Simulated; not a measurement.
```cif
data_structure
_symmetry_space_group_name_H-M 'P 1'
_symmetry_Int_Tables_number 1
_cell_length_a 3.8617
_cell_length_b 3.8617
_cell_length_c 4.2537
_cell_angle_alpha 90.000
_cell_angle_beta 90.000
_cell_angle_gamma 90.000
_cell_volume 63.43
loop_
_atom_site_label
_atom_site_type_symbol
_atom_site_fract_x
_atom_site_fract_y
_atom_site_fract_z
_atom_site_occupancy
Ti1 Ti 0.00000 0.00000 0.02906 1
Pb1 Pb 0.50000 0.50000 0.48911 1
O1 O 0.00000 0.00000 0.61482 1
O2 O 0.50000 0.00000 0.11705 1
O3 O 0.00000 0.50000 0.11705 1
```

Space group P4mm; computed without spin polarisation.

Method: DFT, PAW plane waves, PBEsol.

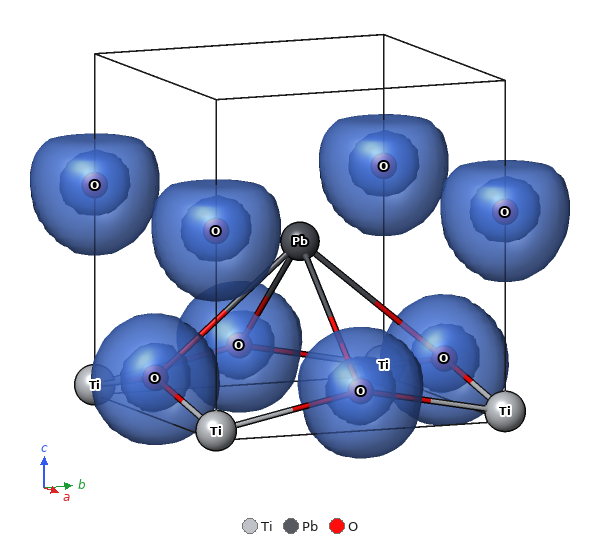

TiPbO3. Isosurface of the ELF at 0.75 (blue), seen slightly off an axis. Core shells and regions of very low density are left out. Sticks mark near contacts.

Core electrons are frozen (PAW), and the valence fields are smoothed inside the atomic spheres.

Question: Where are the electrons localised?

Answer: The surface consists of three regions wrapped around O (the valence shell of each), counted in one cell of 5 atoms. Regions shared between cells count once.

Values along some short contacts:
Ti–O (1.76 Å): the ELF peaks at about 0.80 in the valence shell of O, 0.5 Å from its nucleus, and is about 0.30 at the midpoint. Pb–O (2.50 Å): the ELF is about 0.15 at the midpoint; no shared electron pair shows on this line.

Time and hardware: the run behind this (5 atoms in its input) took 84 s of wall time on 2 threads of Intel Xeon 6975P-C (Granite Rapids), with a peak memory of 0.52 GiB. Launch command: `dft run input.yaml --threads 2 --pin off --max-ram 3584MiB --backend cpu --events-out ev --progress --plain --runs-dir out`. The host was shared, so the time is rough. The program was a development build.
